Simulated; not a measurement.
## GeSi7: single-point calculation

GeSi7 (Cmm2, 8 atoms in the cell), computed with DFT r2SCAN, scalar-relativistic, plane waves, PAW, no spin polarisation.

The structure derives from a Materials Project entry. It belongs to a series of runs on one base structure; here: all Si atoms moved +0.188 Å, as atom 1 along Cartesian [0 0 1]. Figures and captions count atoms from 1; the log counts them from 0 in places.

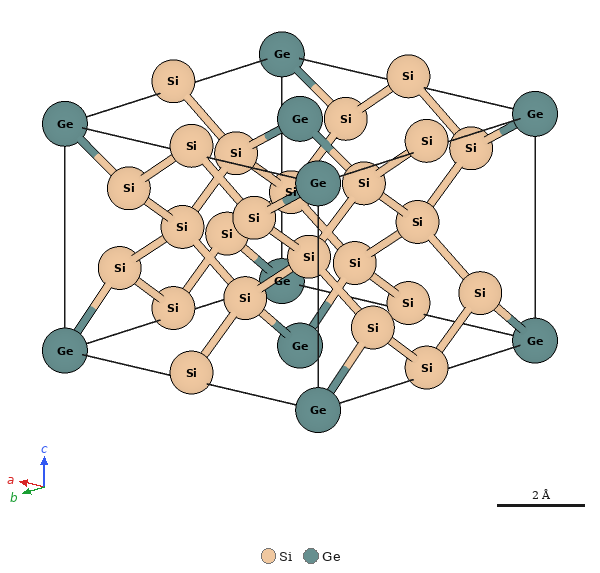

*The structure (ball-and-stick view of the cell 2 times as large as that of the calculation, set on its symmetry axes, seen at an oblique angle).*

Near neighbours in the crystal (not all of them lie inside the picture): Si has 1 Ge at 2.29 to 2.50 Å and 3 Si at 2.36 Å; Si has 4 Si at 2.36 Å; Ge has 4 Si at 2.29 to 2.50 Å.

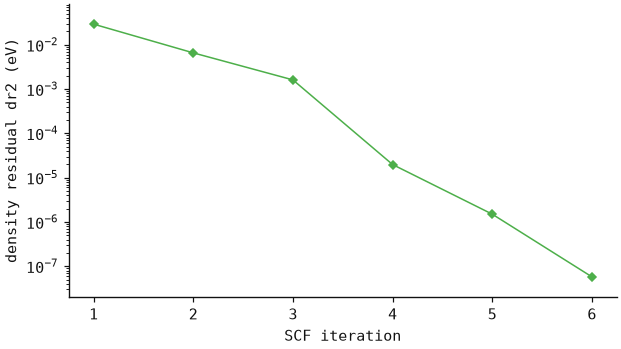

*Convergence of the self-consistent field: density residual dr2 against the SCF iteration.*

The residual falls at every step.

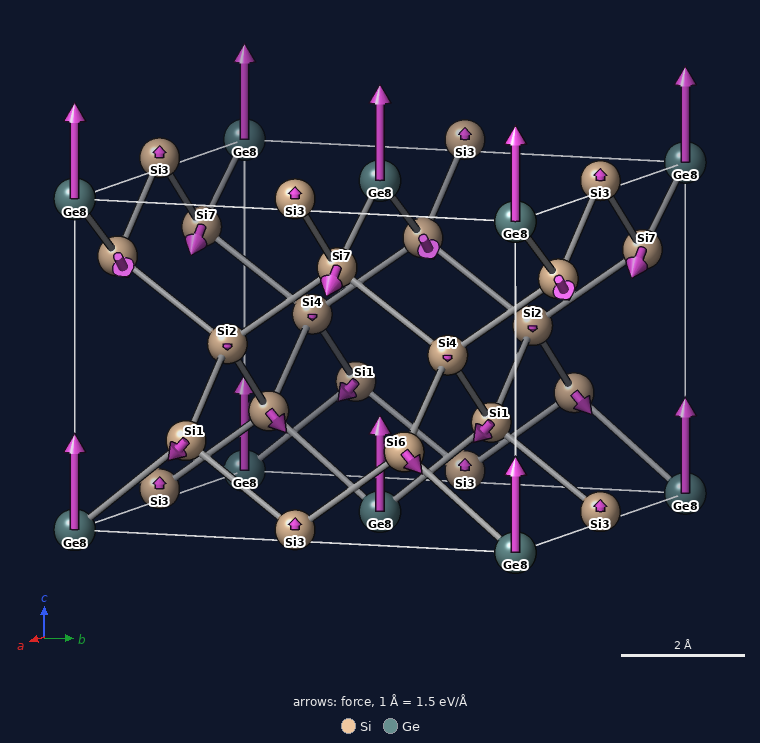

*Forces on the atoms as pink arrows (ball-and-stick view of the cell 2 times as large as that of the calculation, set on its symmetry axes, seen slightly off an axis; atoms are numbered from 1 in the order of the input).*

The largest act on Ge8 (2.42 eV/Å); Si5, Si7 (1.01 eV/Å); Si1, Si6 (0.74 eV/Å). The geometry is not a stationary point of this energy.

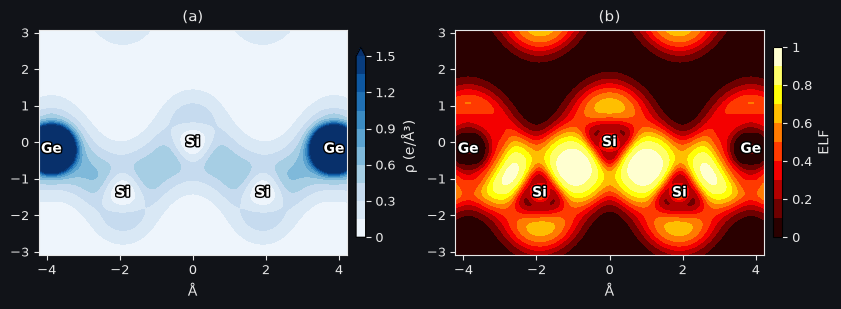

*(a) valence charge density (pseudo); (b) ELF on the (010) plane of the conventional cell.*

The section cuts through Si and Ge sites. Away from the nuclei the density in this plane falls to 0.01 e/Å³ at its lowest. The plotted fields are those of the smooth pseudo-waves, so they aren't physical inside the PAW spheres.

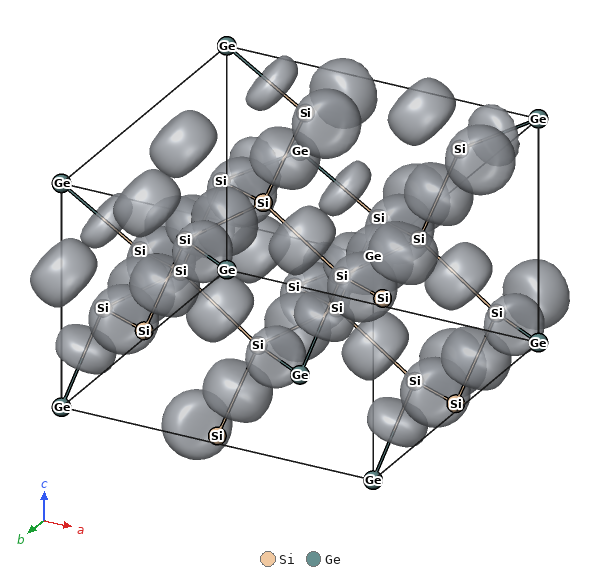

*Isosurface of the ELF at 0.75 (grey), seen at an oblique angle. Only the valence region is drawn (cores and ρ < 0.01 e/Å³ removed). Sticks mark near contacts. The outline is the cell set on symmetry axes.*

Profiles from the grid: Si–Ge (2.29 Å): the ELF peaks at about 0.95 between the atoms, which marks localised, shared-pair bonding.

These pictures come from the run below.

## The input
```yaml
crystal:
  lattice:
    - [5.4679684317, 0.0, 0.0]
    - [0.0, 5.4679684317, 0.0]
    - [0.0, 0.0, 5.4679684317]
  atoms:
    - { symbol: Si, position: [0.2524307582, 0.2524307582, 0.2867213731] }
    - { symbol: Si, position: [0.0, 0.5, 0.5342906149] }
    - { symbol: Si, position: [0.5, 0.5, 0.0342906149] }
    - { symbol: Si, position: [0.5, 0.0, 0.5342906149] }
    - { symbol: Si, position: [0.7475692418, 0.2524307582, 0.7818598567] }
    - { symbol: Si, position: [0.7475692418, 0.7475692418, 0.2867213731] }
    - { symbol: Si, position: [0.2524307582, 0.7475692418, 0.7818598567] }
    - { symbol: Ge, position: [0.0, 0.0, 0.0] }
basis:
  ecutwfc: 500
kpoints:
  mp_grid: { grid: [6, 6, 6] }
hamiltonian:
  xc: r2scan
scf:
  occupations: { method: gaussian, width: 0.05 }
output:
  forces: true
  stress: true
  eigenvalues: true
  write_density: true
  write_potential: true
  elf: true
  volumetric_format: npy
```

Launched with:
```bash
dft run input.yaml --threads 2 --pin off --max-ram 5120MiB --backend cpu --events-out ev --progress --plain --runs-dir out
```

## What the program printed
```
Engine: dft, x86_64-unknown-linux-gnu
Pseudopotentials: kind: paw
Pseudopotential: Si, paw, valence charge 4, recommended cutoff 500 eV (meta_gga), Si.paw
Pseudopotential: Ge, paw, valence charge 14, recommended cutoff 500 eV (meta_gga), Ge.paw
Functional definition: r2SCAN
  parameter k0 = 0.174
  parameter k1 = 0.065
  parameter a1 = 4.9479
  exchange = r2scan_x(k0 = k0, k1 = k1, a1 = a1)
  correlation = r2scan_c
Crystal: 8 atoms, lattice volume = 163.485 Å³
Basis set: ecut = 500 eV, 4139 PW (Γ), exchange–correlation on 160×160×160 points (64 copies of the dense FFT grid, shifted against one another)
Bands: 29, of which v1, the nominal top of the filled ones, is band 21 counted from 1 (20 counted from 0)
Symmetry: 4 space group operations
Space group: Cmm2 (ITA 35), of the structure as read, at distance tolerance 5.5e-5 Å
k-points: 52 of 216 (time reversal used)
Non-local potential: Si, projectors of the file, l = 0: 2, l = 1: 2, l = 2: 2
Non-local potential: Ge, projectors of the file, l = 0: 2, l = 1: 2, l = 2: 3, l = 3: 1
PAW form: soft (Blöchl's): semilocal exchange-correlation on the pseudo side does not see the compensation charge
PAW frozen core: Si, regenerated for the run's functional (the file was generated under x = pbe(κ = 0.804, μ = 0.2195149727645171), c = pbe(β = 0.06672455060314922))
PAW frozen core: Ge, regenerated for the run's functional (the file was generated under x = pbe(κ = 0.804, μ = 0.2195149727645171), c = pbe(β = 0.06672455060314922))
PAW one-centre angular grid: Si, 302 points (default); XC on 160 Gauss nodes
PAW one-centre angular grid: Ge, 590 points (default); XC on 160 Gauss nodes
Initial density: superposition of atomic densities (neutral atoms: chi_scale 0, normalization atom), corrected by the library's trained network
Initial wavefunctions: pseudopotential atomic-orbital guess
Functional: x = r2scan, c = r2scan; τ floored in thin density (d = 2e-4 eV/Å³)
SCF iter   1: F=—  HF=-8776.059277 eV  |F-HF|=—  |Δ(HF+E_count)|=         —  Δρ=4.00e-3  dr2=2.92e-2  dr2_τ=4.47e-2  ethr=1.77e-3  ⟨swp⟩=8.0  Hψ=8108  notcnv=0  defer=2
preconditioner: auto → Resta (q_TF=auto, 2.175 Å⁻¹)  ε∞=4.8  [insulator: Δε(μ)=0.367 eV  Ē_g=8.446 eV  σ=0.050 eV  W_gap=1.00  n_scr=26 (ndim 8)  ℏωp=16.4 eV  f_vac=0.000  D(μ)=0.00/eV (n_scr^D=0)  ε∞_Penn≈4.8]
SCF iter   2: F=—  HF=-8776.112034 eV  |F-HF|=—  |Δ(HF+E_count)|=   5.28e-2  Δρ=2.15e-3  dr2=6.56e-3  dr2_τ=4.24e-5  ethr=6.96e-5  ⟨swp⟩=2.1  Hψ=3283  notcnv=0  defer=155
SCF iter   3: F=—  HF=-8776.110993 eV  |F-HF|=—  |Δ(HF+E_count)|=   1.04e-3  Δρ=1.13e-3  dr2=1.61e-3  dr2_τ=1.44e-5  ethr=1.56e-5  ⟨swp⟩=2.0  Hψ=1613  notcnv=0  defer=155
SCF iter   4: F=—  HF=-8776.110673 eV  |F-HF|=—  |Δ(HF+E_count)|=   3.21e-4  Δρ=1.19e-4  dr2=1.98e-5  dr2_τ=3.06e-7  ethr=3.84e-6  ⟨swp⟩=2.4  Hψ=1942  notcnv=0  defer=155
SCF iter   5: F=—  HF=-8776.110680 eV  |F-HF|=—  |Δ(HF+E_count)|=   7.67e-6  Δρ=2.91e-5  dr2=1.50e-6  dr2_τ=1.47e-8  ethr=4.73e-8  ⟨swp⟩=2.0  Hψ=2404  notcnv=0  defer=155
SCF iter   6: F=-8776.110681 eV  HF=-8776.110681 eV  |F-HF|=1.43e-8  |Δ(HF+E_count)|=   5.17e-7  Δρ=5.07e-6  dr2=5.77e-8  dr2_τ=5.84e-10  ethr=2.38e-10  ⟨swp⟩=12.6  Hψ=11861  notcnv=0
SCF 1 converged in 6 iterations: F = -8776.110681 eV  dr2 = 5.77e-8
  greatest PAW one-centre occupation: 0.998 electrons in one spin orbital (limit 2), on the Ge atom at site 7 (counted from 0), in its partial waves of l = 2
SCF converged after 6 iterations
Free energy (F): -8776.110681 eV
Harris-Foulkes:  -8776.110681 eV  (|F-HF|=1.43e-8)
Internal energy: -8776.110681 eV  (E = F + TS)
E sigma→0 (E₀):  -8776.110681 eV
Fermi energy:    6.807552 eV
--- Per-component energies (eV) ---
  E_band       = -149.561940
  E_kinetic    = 394.195082
  E_local      = -3223.146966  (includes V_loc(G=0)·N_el)
  E_nonlocal   = 595.322079
  E_hartree    = 1413.367550
  E_xc         = -429.839324
  E_vxc        = -416.396045  (∫ρ·V_xc dr)
  E_paw        = -5670.904273  (= ΣΔE_a)
  E_vpaw       = -343.720359  (= ΣTr[D̂ρ^β])
  E_aug_tail   = 0.000047  (compensation charges beyond the density's cutoff)
  E_vtau       = 17.450353  (kinetic-family band-sum trace: ∫τ·v_τ [+ j·A + Jᵃ·Aᵃ] dr)
  E_ewald      = -1853.484080
  E_core_change = -1.620797  (= ΣΔE_core)
  E_smearing   = -0.000000  (= −TS)
  E_closure    = 0.000000  (closes the sum)
  Σ components = -8776.110681   (vs F -8776.110681, Δ=0.00e0)
--- Forces (eV/Å), atoms counted from 1 ---
  atom   1  Si    -0.34860732    -0.34860732    -0.54631827
  atom   2  Si    -0.00000000    -0.00000000    -0.17841590
  atom   3  Si    -0.00000000    -0.00000000     0.31721014
  atom   4  Si     0.00000000    -0.00000000    -0.17841590
  atom   5  Si    -0.54697234     0.54697234    -0.64444281
  atom   6  Si     0.34860732     0.34860732    -0.54631827
  atom   7  Si     0.54697234    -0.54697234    -0.64444281
  atom   8  Ge    -0.00000000    -0.00000000     2.42113835
  max |Σ_I F_I| component: 5.46e-6 eV/Å
--- Stress (GPa, compression-positive) ---
        0.567231      -1.825276      -0.000000
       -1.825276       0.567231       0.000000
       -0.000000      -0.000000      -0.069849
  P = ⅓ Tr σ = 0.3549 GPa (3.549 kbar)
--- Band table (eV; the first three rows and the last of 52) ---
  k-point 0: bands = ["-18.3547", "-18.3519", "-18.3404", "-18.3179", "-18.3167", "-6.2260", "-2.4898", "-1.9310", "-1.8006", "-1.7942", "-1.6314", "-1.6152", "3.2578", "3.3320", "3.3476", "3.3587", "3.4184", "3.5280", "6.1859", "6.3943", "6.6160", "6.9991", "7.2224", "7.3186", "7.4672", "7.5163", "7.5495", "8.9872", "9.1814"]
  k-point 1: bands = ["-18.3547", "-18.3519", "-18.3404", "-18.3179", "-18.3167", "-6.1029", "-3.2076", "-2.1135", "-1.8958", "-1.7586", "-1.5876", "-0.3951", "3.0363", "3.0742", "3.1041", "3.1136", "3.4013", "3.5534", "5.6724", "5.7792", "6.1427", "7.1261", "7.6941", "7.8299", "7.9435", "8.0623", "8.1479", "8.9328", "9.6687"]
  k-point 2: bands = ["-18.3548", "-18.3519", "-18.3405", "-18.3178", "-18.3167", "-5.7417", "-4.2187", "-2.0679", "-1.8213", "-1.6830", "-1.4929", "1.1011", "2.5948", "2.5973", "2.6108", "2.6240", "3.7307", "3.8756", "4.2564", "5.0277", "5.3093", "7.2883", "8.2133", "8.7183", "9.3250", "9.3638", "9.4941", "9.5690", "10.9976"]
  k-point 51: bands = ["-18.3549", "-18.3521", "-18.3406", "-18.3177", "-18.3165", "-4.2417", "-3.7640", "-3.6191", "-3.6153", "-1.2045", "-0.8645", "-0.8012", "-0.7167", "4.8263", "4.9560", "4.9786", "5.0433", "5.0718", "5.0749", "5.3282", "5.6327", "7.7378", "8.1739", "8.1822", "8.2327", "9.7332", "9.8336", "9.8677", "9.8751"]
```

## Results in brief

```csv
quantity,value
outcome,converged
space group (tolerance 0.01 Å),Cmm2 (35)
electrons treated,42
free energy,−8776.1107 eV
Fermi energy,6.808 eV
gap on the k-point mesh,0.38 eV
pressure,0.35 GPa
largest force (length of the vector),2.421 eV/Å
hardware,"2 threads of Oxide Virtual Turin-like (Zen 5), 32 GiB of memory available, shared host"
wall time,22 s (CPU time 43 s)
peak memory,0.76 GiB
```
